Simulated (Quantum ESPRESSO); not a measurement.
**SrAuSi3: 7 runs along one coordinate**

System: SrAuSi3 (I4mm, 5 atoms in the cell).
Method: Kohn-Sham DFT of a periodic cell, LDA, GBRV 1.5 LDA, no spin polarisation (Quantum ESPRESSO 7.5).

The 7 runs differ only in the geometry, by an even scaling of the cell at fixed fractional positions. The structure derives from a Materials Project entry.

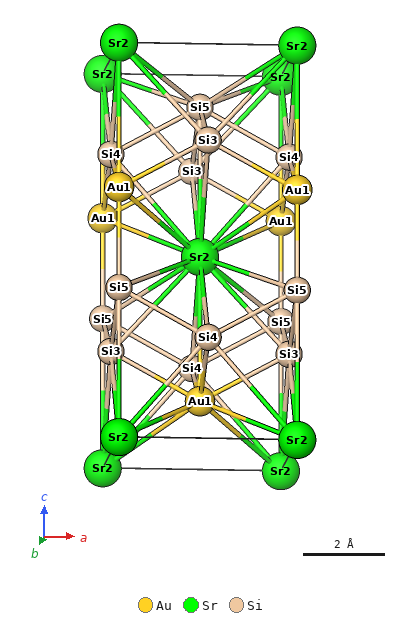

Figure 1. The structure of run 4 (ball-and-stick view of the cell 2 times as large as that of the calculation, set on its symmetry axes, seen at an oblique angle; atoms are numbered from 1 in the order of the input).

### Input of run 4
```
&CONTROL
  calculation = 'scf'
  prefix = 'pwscf'
  outdir = './tmp'
  pseudo_dir = './pseudo'
  tprnfor = .true.
  tstress = .true.
  disk_io = 'nowf'
/
&SYSTEM
  ibrav = 0
  nat = 5
  ntyp = 3
  ecutwfc = 45
  ecutrho = 360
  nbnd = 24
  occupations = 'smearing'
  smearing = 'fd'
  degauss = 0.00367493
/
&ELECTRONS
  conv_thr = 1d-09
  electron_maxstep = 120
  mixing_beta = 0.5
/
ATOMIC_SPECIES
Au   196.9666 au_lda_v1.uspp.F.UPF
Sr    87.6200 sr_lda_v1.uspp.F.UPF
Si    28.0850 si_lda_v1.uspp.F.UPF
CELL_PARAMETERS angstrom
  -2.2138102000    2.2138102000    4.9548504900
   2.2138102000   -2.2138102000    4.9548504900
   2.2138102000    2.2138102000   -4.9548504900
ATOMIC_POSITIONS crystal
Au     0.6332358400    0.6332358400    0.0000000000
Sr     0.9990718900    0.9990718900    0.0000000000
Si     0.7558273400    0.2558273400    0.5000000000
Si     0.2558273400    0.7558273400    0.5000000000
Si     0.3785386000    0.3785386000    0.0000000000
K_POINTS automatic
9 9 9 0 0 0
```

Command:
```bash
OMP_NUM_THREADS=1 mpirun -n 2 pw.x -nk 2 -in pw.in > pw.out
```

Lattice vectors (Å) and fractional positions of run 4:
```
  -2.213810    2.213810    4.954850
   2.213810   -2.213810    4.954850
   2.213810    2.213810   -4.954850
Au  0.633236  0.633236  0.000000
Sr  0.999072  0.999072  0.000000
Si  0.755827  0.255827  0.500000
Si  0.255827  0.755827  0.500000
Si  0.378539  0.378539 -0.000000
```

Run 6 differs from it as follows:
```diff
-  -2.2138102000    2.2138102000    4.9548504900
-   2.2138102000   -2.2138102000    4.9548504900
-   2.2138102000    2.2138102000   -4.9548504900
+  -2.2429426224    2.2429426224    5.0200533685
+   2.2429426224   -2.2429426224    5.0200533685
+   2.2429426224    2.2429426224   -5.0200533685
```

### Results, with one run withheld

| run | volume per atom (Å³) | free energy per atom, from the lowest run given (meV) | pressure (GPa) |
| --- | --- | --- | --- |
| 1 | 18.261 | 1.33 | 1.61 |
| 2 | 18.650 | 0.00 | −0.54 |
| 3 | 19.038 | 3.59 | −2.45 |
| 4 | 19.427 | 11.54 | −4.14 |
| 5 | 19.815 | 23.37 | −5.64 |
| 6 | 20.204 | ? | ? |
| 7 | 20.592 | 56.86 | −8.13 |

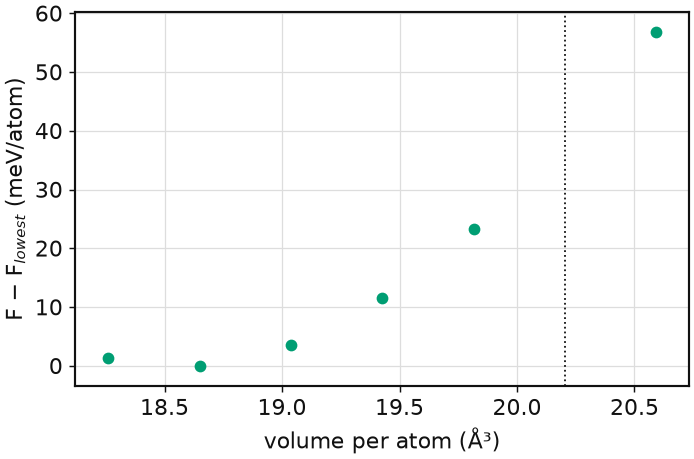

Figure 2. Free energy per atom of the runs given; the dotted line marks run 6.

What should run 6 give?

A cubic polynomial in V^(−2/3) (the Birch–Murnaghan form), fitted to the 6 runs given, misses them by at most 0.01 meV per atom. With x = V^(−2/3) − 0.13912 Å⁻², it reads F = 7.8778 − 4486.3 x + 6.197e+05 x² + 1.8311e+06 x³ (meV per atom). At run 6 it gives 38.62 meV per atom, and the run itself gives 38.61. The slope of the fit gives a pressure −dF/dV of −6.94 GPa there, and the run prints −6.96 GPa. The fit has its minimum at 18.554 Å³ per atom, where V d²F/dV² gives 99.9 GPa. Cell shape and fractional positions are held, so this is the stiffness under even scaling; the relaxed bulk modulus wasn't computed.

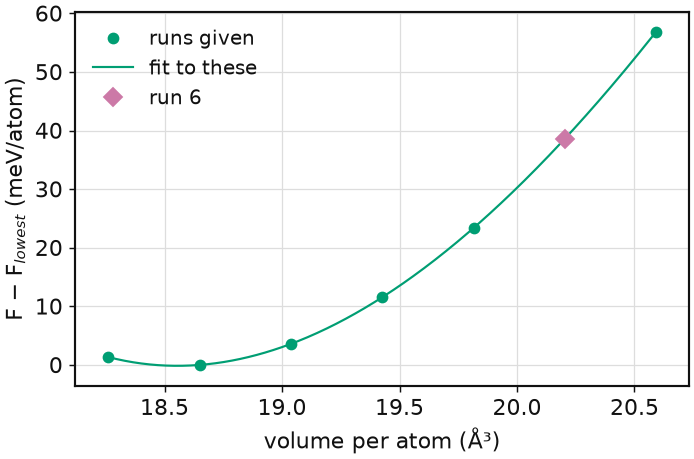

Figure 3. The fit and the withheld run.

### Some lines of the output (run 6)
```
[...]
     total energy              =    -214.08931935 Ry
     total energy              =    -214.16619183 Ry
     total energy              =    -214.17509250 Ry
     total energy              =    -214.17636581 Ry
     total energy              =    -214.17651198 Ry
     total energy              =    -214.17656857 Ry
     total energy              =    -214.17657214 Ry
     total energy              =    -214.17657240 Ry
     total energy              =    -214.17657243 Ry
     the Fermi energy is     9.7749 ev
!    total energy              =    -214.17657243 Ry
     The total energy is F=E-TS. E is the sum of the following terms:
     Computing stress (Cartesian axis) and pressure
          total   stress  (Ry/bohr**3)                   (kbar)     P=      -69.63
```

Notes on the run: negative rho. Spin–orbit coupling is left out, which matters for Au.

Time and hardware: 7 timed runs behind this (LDA single point; inputs of 5 atoms) took 88 s to 1.9 min of wall time each (median 1.7 min), on 2 MPI ranks of Arm Neoverse V2. The hosts were shared with other jobs, which can slow a run.
